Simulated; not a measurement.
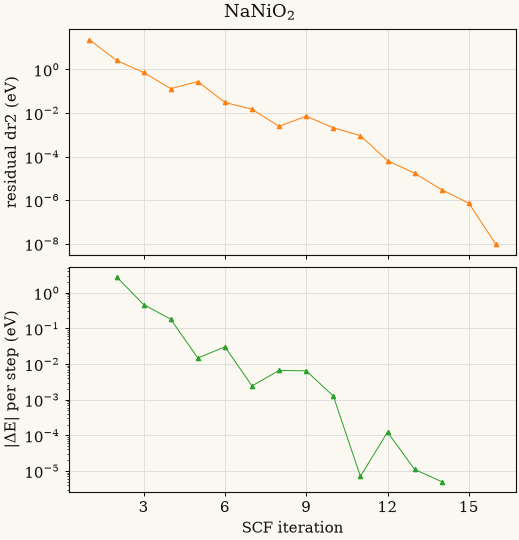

The plot shows the SCF iterations of a calculation: density residual dr2, step-to-step change of the Harris–Foulkes energy. Energy differences below 3 × 10⁻⁶ eV aren't drawn.

The run: NaNiO$_{2}$ (C2/m, 4 atoms in the cell), by DFT LDA, scalar-relativistic, plane waves, PAW; cutoff 420 eV, 14×14×6 k-mesh, Gaussian smearing of 0.05 eV, non-collinear spins.

**Was self-consistency reached?**

It converged, after 16 iterations. The residual falls unevenly and jumps up by a factor of two or more twice on the way down. The program keeps the magnetisation out of the quasi-Newton mixer until iteration 7 and then restarts the mixer with it.

**Read the residual at the first and at the last step drawn.**

It starts near 20 and ends near 9 × 10⁻⁹ eV.

A run of the LDA single point behind this (4 atoms in its input) took 77 s of wall time on 4 threads of Arm Neoverse V2, with a peak memory of 1.1 GiB. The host was shared, and the program was a development build.
